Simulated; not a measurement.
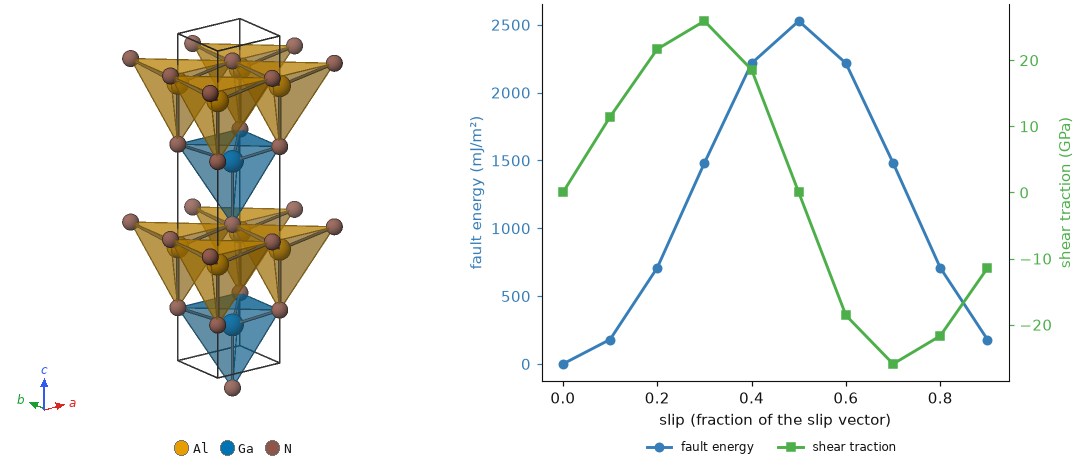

Computed with an electronic-structure code: rigid slide of a crystal across a plane by tilting cell vector c, one fault a cell, unrelaxed, by plane-wave density functional theory with PAW datasets, free energies less that of the undisturbed cell; scalar-relativistic. Level: LDA, no spin polarisation.

```json
{"setting": "wave cutoff", "value": "420 eV"}
{"setting": "k mesh", "value": "8×8×3"}
{"setting": "occupations", "value": "Gaussian"}
{"setting": "smearing width", "value": "0.05 eV"}
{"setting": "k shift", "value": "(0, 0, 0) (mesh steps)"}
{"setting": "start", "value": "as given"}
{"setting": "height of the cut", "value": "0 (fraction of cell vector c)"}
{"setting": "slip vector", "value": "(1, 0) (multiples of cell vectors a and b)"}
```

The given structure:
```yaml
crystal:
  lattice:
    - [-3.14528, 0.00000, 0.00000]
    - [-1.57264, -2.72389, 0.00000]
    - [0.00000, 0.00000, 10.19379]
  atoms:
    - { symbol: Al, position: [0.00000, 0.00000, 0.34738] }
    - { symbol: Al, position: [0.00000, 0.00000, 0.84738] }
    - { symbol: Ga, position: [0.66667, 0.66667, 0.09634] }
    - { symbol: Ga, position: [0.66667, 0.66667, 0.59634] }
    - { symbol: N, position: [0.66667, 0.66667, 0.90365] }
    - { symbol: N, position: [0.66667, 0.66667, 0.40365] }
    - { symbol: N, position: [0.00000, 0.00000, 0.16183] }
    - { symbol: N, position: [0.00000, 0.00000, 0.66183] }
```

**Figure.** Fault energy and shear traction against slip for AlGaN₂, space group P3m1 (No. 156). The cell is drawn beside the plot.

The points at slip 0.6, 0.7, 0.8 and 0.9 follow from computed ones by symmetry.

The highest fault energy among the points, the barrier to rigid slip along this vector, is 2530 mJ/m² at slip 0.5; no local minimum, hence no metastable fault, shows among the points. The shear traction goes from 0.00 GPa at slip 0.0 to −11.44 GPa at 0.9, not monotonically, with a high of 25.93 GPa at 0.3 and a low of −25.93 GPa at 0.7. The spacing at cut is 1.96 Å.

Caveats: odd k mesh can miss points on the zone edge; reference crystal is not relaxed.

Time and hardware: 6 of the runs behind this (LDA single point; inputs of 8 atoms) took 3.1 to 19 s of wall time each (median 14 s), on 2 threads of AMD EPYC 7R43 (Zen 3). Launch command: `dft run input.yaml --threads 2 --pin off --max-ram 5120MiB --backend cpu --events-out ev --progress --plain --runs-dir out`. The hosts were shared, so the times are rough. The program was a development build.
